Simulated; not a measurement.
Run report: Ta12HC, single-point calculation (part 1 of 2)

- system: Ta12HC (slab, 14 atoms in the cell)
- method: DFT, LDA, plane waves, PAW, PAW set soft_1, spin-polarised

The structure derives from an entry of the Crystallography Open Database. Figures and captions count atoms from 1; the log counts them from 0 in places.

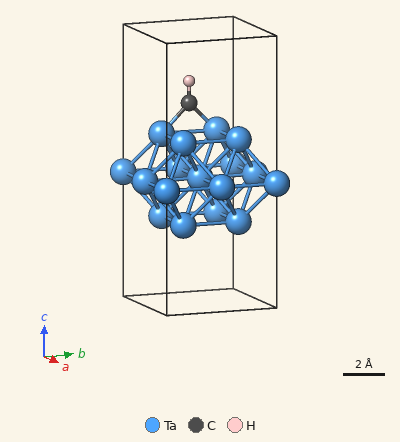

Fig. 1: The structure (ball-and-stick view of the cell of the calculation, with the vacuum cut short, seen slightly off an axis). An atom can appear more than once, as a periodic image.

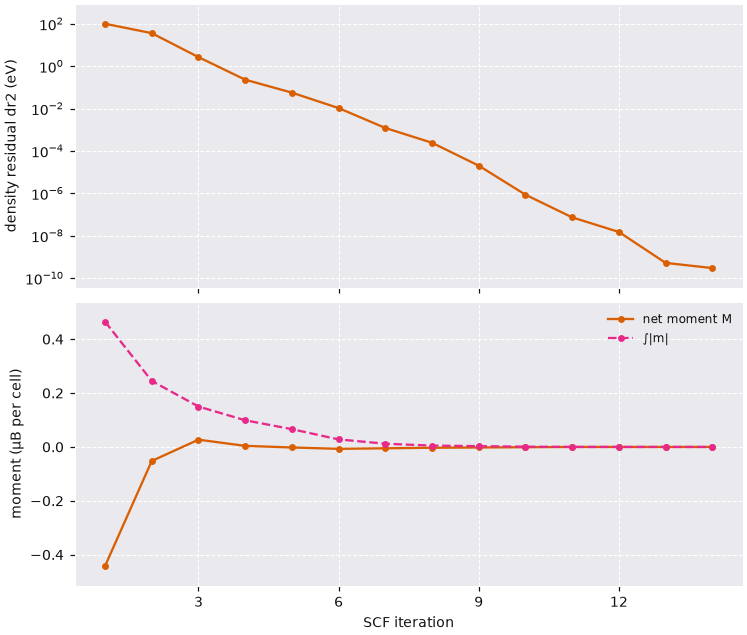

Fig. 2: Convergence of the self-consistent field: density residual dr2 and magnetic moment against the SCF iteration. The residual falls at every step. The net moment goes from −0.4 to 0.0 μB per cell, and ∫|m| falls to zero.

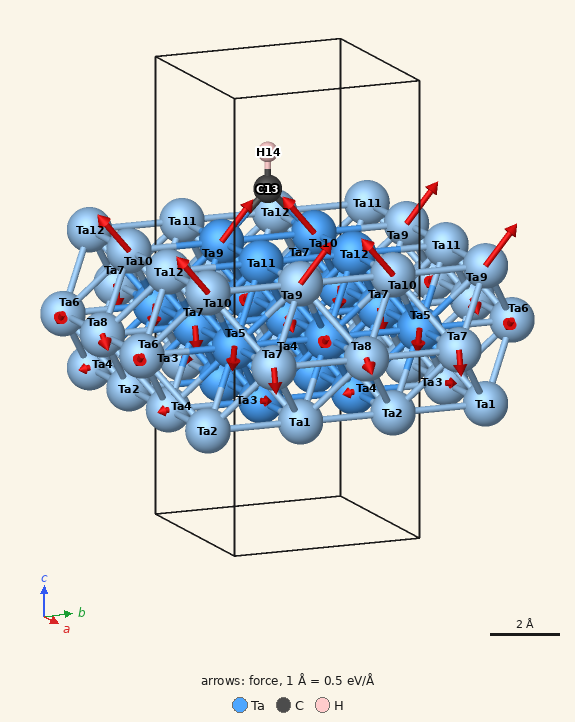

Fig. 3: Forces on the atoms as red arrows (ball-and-stick view of the cell of the calculation, with the vacuum cut short, seen slightly off an axis; neighbours outside the cell are drawn fainter; atoms are numbered from 1 in the order of the input); the smallest are left out. The largest act on Ta9, Ta10 (0.78 eV/Å); Ta5, Ta7 (0.40 eV/Å); Ta6, Ta8 (0.30 eV/Å). The geometry is not a stationary point of this energy.

These pictures come from the run below.

The input
```yaml
crystal:
  lattice:
    - [5.8548097352, 0.0, 0.0]
    - [0.0, 5.8548097352, 0.0]
    - [0.0, 0.0, 20.7223219859]
  atoms:
    - { symbol: Ta, position: [0.25, 0.25, 0.1930285613] }
    - { symbol: Ta, position: [0.25, 0.75, 0.1930285613] }
    - { symbol: Ta, position: [0.75, 0.25, 0.1930285613] }
    - { symbol: Ta, position: [0.75, 0.75, 0.1930285613] }
    - { symbol: Ta, position: [0.0, 0.0, 0.2924979755] }
    - { symbol: Ta, position: [0.0, 0.5, 0.2924979755] }
    - { symbol: Ta, position: [0.5, 0.0, 0.2924979755] }
    - { symbol: Ta, position: [0.5, 0.5, 0.2924979755] }
    - { symbol: Ta, position: [0.25, 0.25, 0.3919600319] }
    - { symbol: Ta, position: [0.25, 0.75, 0.3919600319] }
    - { symbol: Ta, position: [0.75, 0.25, 0.3919600319] }
    - { symbol: Ta, position: [0.75, 0.75, 0.3919600319] }
    - { symbol: C, position: [0.25, 0.5, 0.4618901425], spin: 1.0 }
    - { symbol: H, position: [0.25, 0.5, 0.5150539607] }
kpoints:
  mp_grid: { grid: [5, 5, 1] }
hamiltonian:
  xc: lda
  pseudopotentials: { kind: paw, paw: { folder: soft_1 } }
scf:
  occupations: { method: gaussian, width: 0.1 }
  n_extra_bands: 2
output:
  forces: true
  eigenvalues: true
magnetization:
  spin_polarized: true
efield:
  axis: 3
  dipole_correction: true
  ramp_width: 0.04
```

Launch command:
```bash
dft run input.yaml --threads 4 --pin off --max-ram 12288MiB --backend cpu --events-out ev --progress --plain --runs-dir out
```

What the program printed
```
Warning: [file] the record states the generating functional pbe (its physics header spells it `PBE`), which answers neither for hamiltonian.xc's functional nor for the lda family's — results may be inconsistent (PPs are generated against a specific XC)
Warning: [file] the record states the generating functional pbe (its physics header spells it `PBE`), which answers neither for hamiltonian.xc's functional nor for the lda family's — results may be inconsistent (PPs are generated against a specific XC)
Warning: [file] the record states the generating functional pbe (its physics header spells it `PBE`), which answers neither for hamiltonian.xc's functional nor for the lda family's — results may be inconsistent (PPs are generated against a specific XC)
Warning: the band count 83 (scf.n_extra_bands) hosts the net moment |M| = 1.0000 μB (N_el = 161) but caps the reachable moment at 2·n_bands − N_el = 5.0000 μB, below the 98 bands that the automatic rule leaves for it — a moment growing past the seed, or the majority channel's smearing tail, pins there with fewer empty majority states than that count leaves; raise or omit scf.n_extra_bands unless the cap is intended
scf.n_extra_bands = 2 over 81 filled bands (N_el = 161.0): the run solves 83 bands
Engine: dft, aarch64-unknown-linux-gnu
Pseudopotentials: kind: paw
Pseudopotential: Ta, paw, valence charge 13, recommended cutoff 420 eV (normal), [file]
Pseudopotential: C, paw, valence charge 4, recommended cutoff 420 eV (normal), [file]
Pseudopotential: H, paw, valence charge 1, recommended cutoff 420 eV (normal), [file]
Functional definition: SPW92
  exchange = slater_x
  correlation = pw_c
Crystal: 14 atoms, lattice volume = 710.336 Å³
Basis set: ecut = 420 eV, 13849 PW (Γ)
Bands: 83, of which v1, the nominal top of the filled ones, is band 81 counted from 1 (80 counted from 0)
Symmetry: 4 space group operations
k-points: 9 of 25
Non-local potential: Ta, projectors of the file, l = 0: 3, l = 1: 2, l = 2: 2, l = 3: 1
Non-local potential: C, projectors of the file, l = 0: 2, l = 1: 2, l = 2: 1
Non-local potential: H, projectors of the file, l = 0: 2, l = 1: 1
PAW form: soft (Blöchl's): semilocal exchange-correlation on the pseudo side does not see the compensation charge
PAW frozen core: Ta, regenerated for the run's functional, and the local potential with it (the file was generated under x = pbe(κ = 0.804, μ = 0.2195149727645171), c = pbe(β = 0.06672455060314922))
PAW frozen core: C, regenerated for the run's functional, and the local potential with it (the file was generated under x = pbe(κ = 0.804, μ = 0.2195149727645171), c = pbe(β = 0.06672455060314922))
PAW one-centre angular grid: Ta, 590 points (default); XC on 64 Gauss nodes
PAW one-centre angular grid: C, 110 points (default); XC on 64 Gauss nodes
PAW one-centre angular grid: H, 110 points (default); XC on 64 Gauss nodes
Initial density: superposition of atomic densities (neutral atoms: chi_scale 0, normalization atom)
Starting moments: Σ|m| = 1 μB on 1 of 14 sites
Initial wavefunctions: pseudopotential atomic-orbital guess
Functional: x = slater, c = lda
```

Cost: the run behind this (14 atoms in its input) needed 90 s of wall time on 4 threads of Arm Neoverse N1, with a peak memory of 1.9 GiB. The machine was shared, so the time is rough. The program was a development build.
